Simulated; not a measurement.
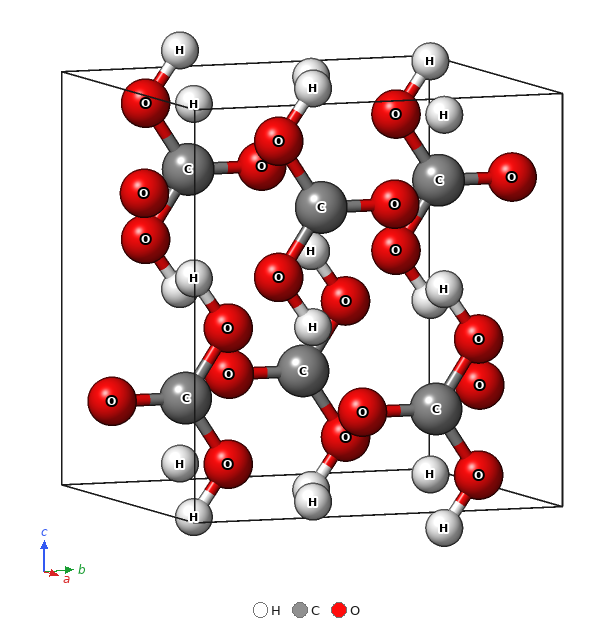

View slightly off an axis, drawn as a ball-and-stick model. The conventional unit cell is outlined; an atom on or near a face, edge or corner is repeated at each equivalent position.

H2CO3, space group Cmcm (No. 63), a = 5.73 Å, b = 6.24 Å, c = 6.56 Å, α = 90.00°, β = 90.00°, γ = 90.00°.

Calculation details: unnamed code, DFT r2SCAN+D3(BJ), scalar-relativistic, plane waves, PAW; E_cut = 500 eV, k-points about 0.24 Å⁻¹ apart, Gaussian smearing of 0.02 eV, no spin polarisation.

Q: What does the calculation say: metal or gapped?

A: An insulator at this level, with a gap of 6.63 eV on the k-mesh (the true edges may lie between mesh points, so the gap can be somewhat smaller).

The cell started as a structure based on an entry of the Materials Project. A relaxation with DFT r2SCAN+D3(BJ), scalar-relativistic, plane waves, PAW gave the geometry drawn.

The r2SCAN+D3(BJ) cell relaxation behind this (12 atoms in its input) took 2.3 min of wall time on 2 threads of Arm Neoverse V1, with a peak memory of 0.75 GiB. The host was shared, and the program was a development build.
